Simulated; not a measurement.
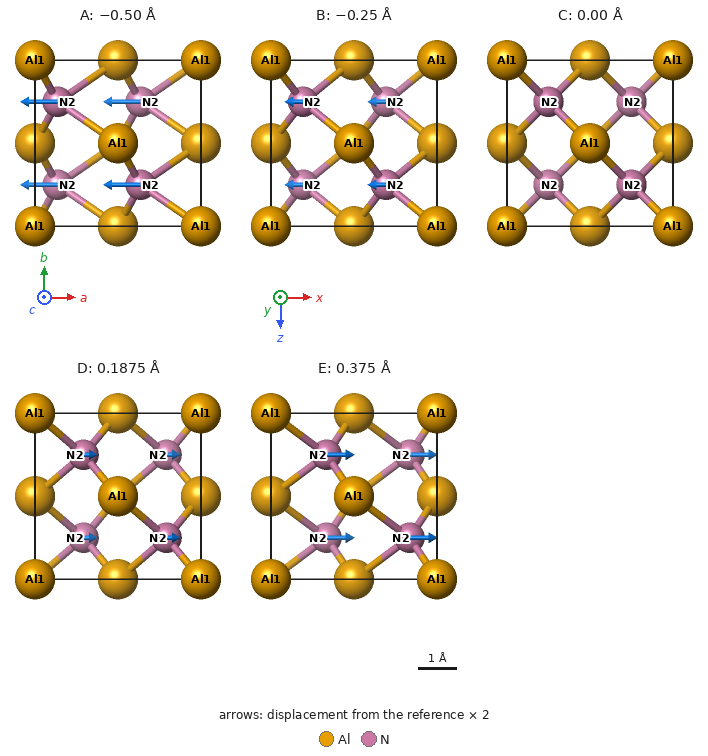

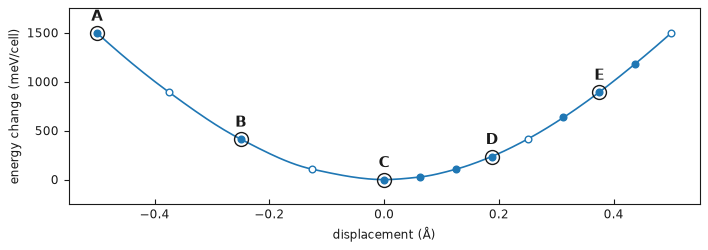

A scan of a crystal of AlN (F-43m): the whole N sublattice is shifted rigidly, along Cartesian [1 0 0], all else fixed. The lettered frames are marked on the plot. Hollow markers are points alike by symmetry, not computed again. The picture is a ball-and-stick view of the conventional cell (4 times the calculation's cell), seen along the c axis. Blue arrows: displacements from the reference. Lengths and directions refer to the drawn axes.

Method: DFT PBE, scalar-relativistic, plane waves, PAW. (plane-wave cutoff 420 eV; k-point mesh 10 × 10 × 10; occupations gaussian; smearing width 0.05 eV; no spin polarisation). Energies (free energies at the smearing named) are counted from the relaxed crystal.

What does the scan show?

Of the computed points the lowest is at the displacement 0.00 Å, 0 meV/cell. At the ends of the scan the energy is 1496 meV/cell (−0.50 Å) and 1496 meV/cell (0.50 Å). The curvature at zero is about 14 eV/Å² per cell. The well is symmetric. At the highest point the shortest interatomic distance is 1.67 Å, against 1.91 Å in the reference. The distortion takes the space group from F-43m to Imm2.

The computed points:

```tsv
displacement (Å)	energy change (meV/cell)
−0.5000	1496
−0.3750	893
−0.2500	414
−0.1250	106
0.0000	0
0.0625	27
0.1250	106
0.1875	236
0.2500	414
0.3125	635
0.3750	893
0.4375	1183
0.5000	1496
```

Points that are alike by symmetry were computed once.

Run times: 9 of the runs behind this (PBE single point; inputs of 2 atoms) took 1.1 to 4.1 s of wall time each (median 2.9 s), on one thread of AMD EPYC 7R43 (Zen 3). Launch command: `dft run input.yaml --threads 1 --pin off --max-ram 2560MiB --backend cpu --events-out ev --progress --plain --runs-dir out`. The hosts were shared, so the times are rough. The program was a development build.
